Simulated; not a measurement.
```xyz
48
Lattice="4.0417 7.0003 6.6412 -8.0833 0.0000 6.6412 4.0417 -7.0003 6.6412" Properties=species:S:1:pos:R:3 pbc="T T T"
Bi   -2.0208   -1.1667    6.6030
Al   -2.0209   -1.1667   13.2878
Al   -0.0567   -4.6146   13.3250
Al    2.0945   -1.1438    6.6838
Al   -4.0372   -4.6725   13.2894
Al    0.0591    2.3892    6.6460
Al   -0.0170    2.2582   13.3250
Al    2.0234   -1.1601   13.2894
Al   -2.0986    5.8568   13.2871
Al    4.0347    2.3324    6.6482
Al    4.0605    2.2544   13.2871
Al    2.0208    5.8336    6.6738
Al    0.0515   -2.3644   10.0009
Al   -0.0124   -2.3234   16.6112
Al   -2.0199    1.2267   10.0009
Al    4.0565   -2.3278    9.9701
Al    2.0179    1.1681    3.3273
Al    2.0236    1.1686    9.9685
Al   -2.0206   -5.8369    9.9684
Al   -0.0327    4.6510    9.8910
Al   -4.0941   -2.3625   10.0009
Al    6.0599    1.1510    9.9701
Al    2.0234   -5.7974    9.8910
Al    4.0718    4.6466    9.8910
As   -2.0208   -1.1667    9.3833
As   -2.0208   -1.1667   15.7678
As   -4.0483    2.3400    9.1528
As    2.0299   -1.1642    9.1528
As    4.0616   -4.6543    9.1234
As    0.0080    2.3149    9.1137
As   -0.0024    2.3243   15.7940
As    1.9999   -1.1558   15.7645
As   -6.0506   -1.1505    9.1137
As    4.0426    2.3099    9.1234
As   -0.0200   -4.6646    9.1137
As    2.0209    5.8336    9.1754
As    0.0023   -2.3132   12.4706
As   -4.0767    4.6579   12.4554
As   -2.0396    1.1586   12.4706
As    4.0513   -2.2987   12.4554
As    2.0240    1.1610    5.8065
As    2.0142    1.1669   12.4477
As   -2.0174   -5.8279   12.4477
As   -0.2537    4.5138   12.3586
As   -4.0252   -2.3457   12.4705
As    6.0878    1.1410   12.4554
As   -2.0265    1.4630    5.7173
As    0.2594   -2.4767    5.7174
```

Spin-polarised.

Level of theory: DFT PBE, scalar-relativistic, plane waves, PAW.

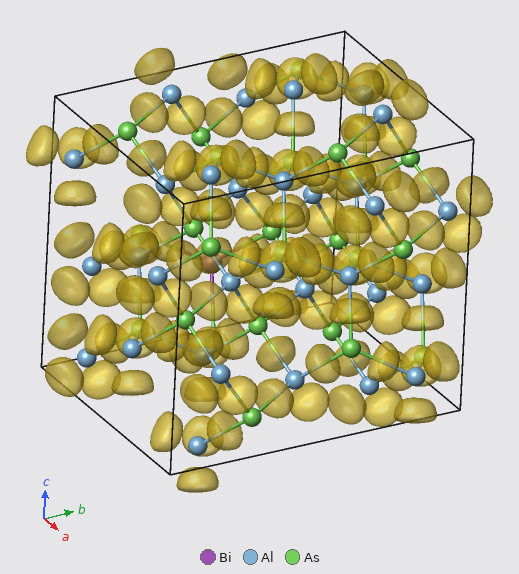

Al23BiAs24 (cell charge +1, with a compensating background) (cell with a defect). Isosurface of the ELF at 0.75 (yellow), seen at an oblique angle. Only the valence region is drawn (cores and ρ < 0.01 e/Å³ removed). Sticks mark near contacts.

Core electrons are frozen (PAW), and the valence fields are smoothed inside the atomic spheres.

**Describe the localisation domains.**

The surface consists of 92 regions between bonded Al–As atoms, counted in one cell of 48 atoms. Regions shared between cells count once.

Values along the shortest contacts:
Al–As (2.46 Å): the ELF peaks at about 0.90 between the atoms. Bi–As (2.77 Å): the ELF is about 0.55 at the midpoint.

**Does the calculation give a band gap?**

It has no gap at the Fermi level in this calculation.

Time and hardware: a run of the PBE relaxation behind this (48 atoms in its input) took 6.6 min of wall time on 4 threads of Arm Neoverse V1, with a peak memory of 4.2 GiB. Launch command: `dft run input.yaml --threads 4 --pin off --max-ram 6144MiB --backend cpu --events-out ev --progress --plain --runs-dir out`. The host was shared, and the program was a development build.
